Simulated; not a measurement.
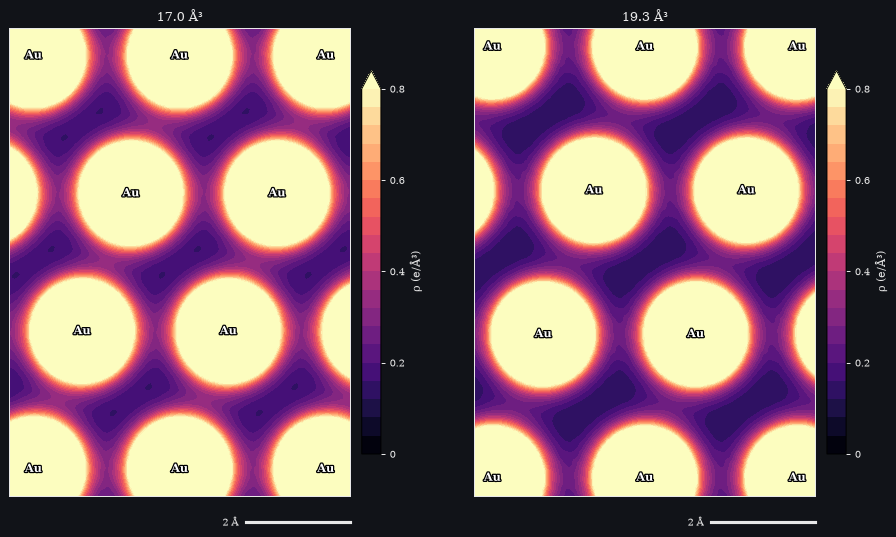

Au. The valence pseudo-density of cells scaled evenly to different volumes (given per atom above each panel), on the (11̄0) plane of each (indices in the axes of the cell below), at one length scale and on one colour scale.

A structure from a database of computed crystals, not necessarily the ambient phase; computed without spin polarisation.

Level of theory: DFT r2SCAN, scalar-relativistic, plane waves, PAW.

In a PAW calculation such maps are meaningful between the atoms, not at the nuclei.

The largest cell:

```yaml
crystal:
  lattice:
    - [-1.69055, 1.69055, 1.69055]
    - [1.69055, -1.69055, 1.69055]
    - [1.69055, 1.69055, -1.69055]
  atoms:
    - { symbol: Au, position: [0.00000, 0.00000, 0.00000] }
```

| volume (Å³/atom) | Au–Au contact in the plane (Å) | ρ at its midpoint (e/Å³) | pressure (GPa) | 
| --- | --- | --- | --- |
| 17.04 | 2.808 | 0.317 | 5.1 | 
| 18.10 | 2.865 | ? | ? | 
| 19.33 | 2.928 | 0.246 | −10.6 | 

Question: What values belong in the row with question marks?

Answer: Over the known rows ln ρ falls by 2.11 per Å of Au–Au distance (the line through the two), which gives 0.281 e/Å³ at 2.865 Å; the calculation gives 0.281 e/Å³. For the pressure, a straight line in volume between the neighbouring rows gives −2.2 GPa; the calculation gives −4.1, lower because pressure rises ever faster on compression.

Cost: 3 timed runs behind this (r2SCAN single point) took 7.7 to 8.3 s of wall time each, on one thread of Arm Neoverse V2. Launch command: `dft run input.yaml --threads 1 --pin off --max-ram 2560MiB --backend cpu --events-out ev --progress --plain --runs-dir out`. The hosts were shared, and the program was a development build.
